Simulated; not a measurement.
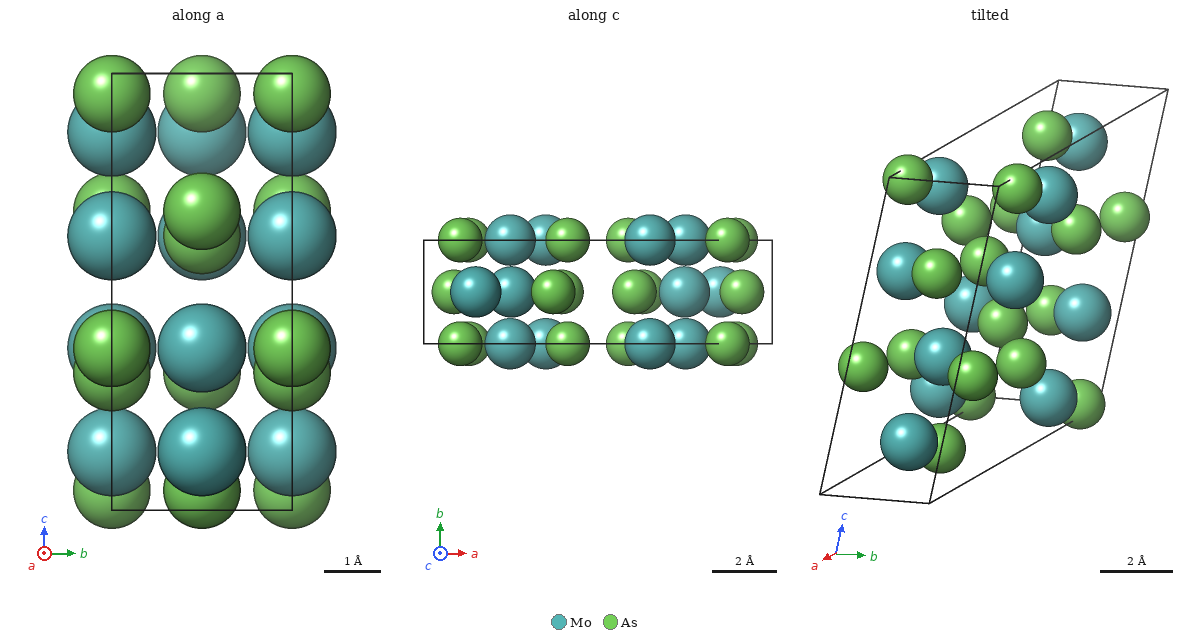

Spheres-only representation of a periodic structure, projected along the a axis, along the c axis and slightly off an axis. The wireframe shows the conventional unit cell.

> Count the atoms and give the formula.

Mo$_{2}$As$_{3}$. The cell holds 8 Mo, 12 As, counting shared atoms by their share.

> Give the crystal system and centring.

Base-centred monoclinic.

> Give the space group.

C2/m (No. 12), with Mo on 4i, Mo on 4i, As on 4i, As on 4i and As on 4i.

The cell started as a structure listed in the Materials Project. Earlier steps of the study may have refined or changed the cell and positions. It was set up as input for a calculation with the program.

Run time: a run of the PBE cell relaxation behind this was stopped at its time limit after 8.2 min of wall time on 2 threads of Arm Neoverse V2. Shared host; development build.
